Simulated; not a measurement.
Density-of-states calculation of Th2CrN3 (part 3 of 3)

Th2CrN3 (Immm, 6 atoms in the cell); DFT PBE+U by linear response, scalar-relativistic, plane waves, PAW, spin-polarised; cutoff 420 eV, 10×10×10 k-mesh, Gaussian smearing of 0.05 eV, collinear spins. The structure derives from a Materials Project entry. It belongs to a series of runs on one base structure; here: U by linear-response.

Geometry of the input (Å; fractional positions):
```
-1.7823  1.9066  6.4273
1.7823  -1.9066  6.4273
1.7823  1.9066  -6.4273
Cr 0.0000  0.0000  0.0000
N  0.8357  0.8357  -0.0000
N  0.1643  0.1643  -0.0000
N  0.5000  0.0000  0.5000
Th 0.3547  0.3547  0.0000
Th 0.6453  0.6453  -0.0000
```

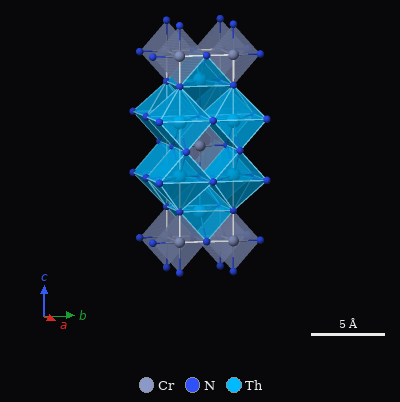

**Figure 1.** The input geometry (polyhedral view of the cell 2 times as large as that of the calculation, set on its symmetry axes, seen slightly off an axis; polyhedra are completed across the faces of the cell).

### Output, continued
```
  k-point 2 ↑: bands = ["-55.9248", "-27.4358", "-27.3758", "-27.0835", "-22.7381", "-22.6453", "-2.1202", "-1.4142", "-1.3828", "-0.9351", "-0.5952", "-0.1946", "2.6594", "3.7277", "3.8757", "11.1640", "11.2326", "11.9935", "12.7163", "12.8153", "13.3528", "13.5810", "14.1007", "14.2167", "14.7338", "15.6806", "15.9371", "16.0707", "17.8557", "18.1667", "18.6605", "19.2510", "19.3742", "19.7410", "20.2653"]
  k-point 170 ↓: bands = ["-53.8683", "-25.6580", "-25.3017", "-24.8769", "-22.7646", "-22.6975", "-1.7524", "-1.5853", "-0.6880", "-0.4477", "-0.2724", "-0.0551", "2.4756", "2.8371", "3.0266", "12.3560", "12.6851", "12.7189", "13.2113", "13.6645", "13.8892", "14.1025", "14.1094", "14.4905", "14.5780", "16.2707", "17.0213", "17.4278", "17.9313", "18.1449", "19.0225", "19.1262", "19.3803", "19.4623", "19.8150"]
Occupation matrices written to [file]
--- Löwdin populations: 6 sites ---
  site symbol       q [e]    m [muB]
     0     Cr     13.3069     2.0956
     1      N      5.5924     0.0063
     2      N      5.5924     0.0063
     3      N      5.5757    -0.0308
     4     Th     11.3848     0.0018
     5     Th     11.3848     0.0018
  spilling = 0.003075 (of n_electrons = 53.000000)
--- Occupation matrices: 2 shells (run DFT+U table (all-electron-ortho-atomic); ε = 2.32e-4) ---
  Th4 f_5F: site group C2v (mm2)
  Th4 f_5F up     Tr n = 0.2866  λ = 0.028 0.030 0.033 0.039 0.045 0.047 0.066  [y(3x2-y2) 0.59 B2(1.00) | x(x2-3y2) 0.60 B1(1.00) | z(x2-y2) 1.00 A1(1.00) | z3 1.00 A1(1.00) | xyz 1.00 A2(1.00) | yz2 0.59 B2(1.00) | xz2 0.60 B1(1.00)]
  Th4 f_5F dn     Tr n = 0.2658  λ = 0.025 0.027 0.028 0.032 0.041 0.050 0.063  [y(3x2-y2) 0.56 B2(1.00) | xyz 1.00 A2(1.00) | x(x2-3y2) 0.59 B1(1.00) | z(x2-y2) 0.60 A1(1.00) | z3 0.60 A1(1.00) | yz2 0.56 B2(1.00) | xz2 0.59 B1(1.00)]
  Th5 f_5F: site group C2v (mm2)
  Th5 f_5F up     Tr n = 0.2866  λ = 0.028 0.030 0.033 0.039 0.045 0.047 0.066  [y(3x2-y2) 0.59 B2(1.00) | x(x2-3y2) 0.60 B1(1.00) | z(x2-y2) 1.00 A1(1.00) | z3 1.00 A1(1.00) | xyz 1.00 A2(1.00) | yz2 0.59 B2(1.00) | xz2 0.60 B1(1.00)]
  Th5 f_5F dn     Tr n = 0.2658  λ = 0.025 0.027 0.028 0.032 0.041 0.050 0.063  [y(3x2-y2) 0.56 B2(1.00) | xyz 1.00 A2(1.00) | x(x2-3y2) 0.59 B1(1.00) | z(x2-y2) 0.60 A1(1.00) | z3 0.60 A1(1.00) | yz2 0.56 B2(1.00) | xz2 0.59 B1(1.00)]
  Tr n, λ and their labels are of the run-group-symmetrised matrices; stabiliser: 8 of 16 elements of G0×{1,Θ} (closed), max defect 1.8e-16 at τ = 4.9e-5
```

### Key numbers

| quantity | value |
| --- | --- |
| outcome | converged |
| space group (tolerance 0.01 Å) | Immm (71) |
| electrons treated | 53 |
| free energy | −31003.5991 eV |
| Fermi energy | 16.879 eV |
| gap on the k-point mesh | none (metallic) |
| net moment of the cell | 2.09 μB |
| integrated absolute moment | 2.32 μB |
| pressure | 2.37 GPa |
| largest force (length of the vector) | 0.090 eV/Å |
| hardware | 8 threads of Intel Xeon @ 2.60GHz (Ice Lake), 24 GiB of memory available, shared host |
| wall time | 3.5 min (CPU time 26 min) |
| peak memory | 4.2 GiB |

### Remarks

The program warns: the SCF threshold is looser than advised for the printed stress. Spin–orbit coupling is left out, which matters for Th.
